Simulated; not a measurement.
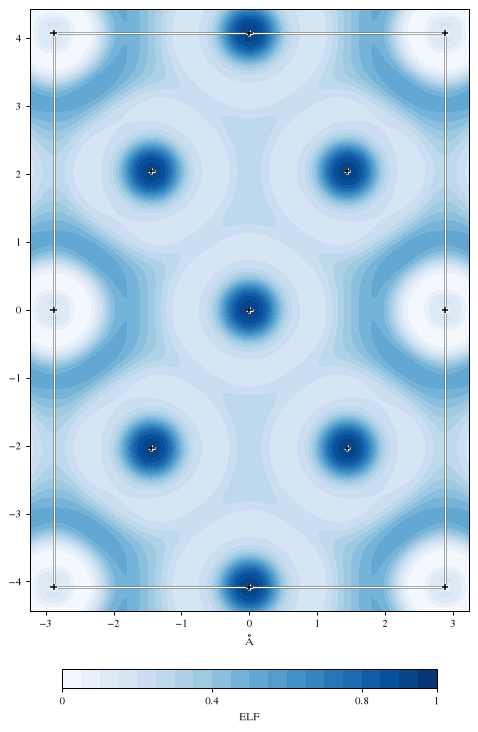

The electron localisation function on a plane through atoms (crosses mark nuclei in the plane).

Method: DFT PBEsol, scalar-relativistic, plane waves, PAW.

Candidates:
A. GaSb (slab), a = 4.38 Å, b = 4.38 Å, c = 26.73 Å, α = 90.00°, β = 90.00°, γ = 120.00°. Not relaxed (largest force component 0.4 eV/Å).
B. AlCu$_{3}$, a = 5.77 Å, b = 5.77 Å, c = 5.77 Å, α = 90.00°, β = 90.00°, γ = 90.00°. Space group Fm-3m; a structure from a database of computed crystals, not necessarily the ambient phase; computed without spin polarisation.
C. TiCo, a = 2.90 Å, b = 2.90 Å, c = 11.40 Å, α = 90.00°, β = 90.00°, γ = 120.00°. Space group R-3m; started from the CuPt (L1_1) prototype, which need not be the ambient phase; computed pressure about −9 GPa in this cell; computed without spin polarisation.

Which system is this?

Answer. Candidate B: AlCu$_{3}$ on the (011) plane of the conventional cell, which holds Al and Cu. Al–Cu (2.50 Å): the ELF is about 0.40 at the midpoint. Cu–Cu (2.50 Å): the ELF is about 0.25 at the midpoint; no shared electron pair shows on this line.

Wall-clock times: PBEsol cell relaxation (4 atoms), 35 s; PBEsol single point (2 runs, 2 to 8 atoms), 40 to 57 s each. They ran on one thread of various AMD EPYC and Intel Xeon processors. Each time covers all that its run computed. The hosts were shared, and the program was a development build.
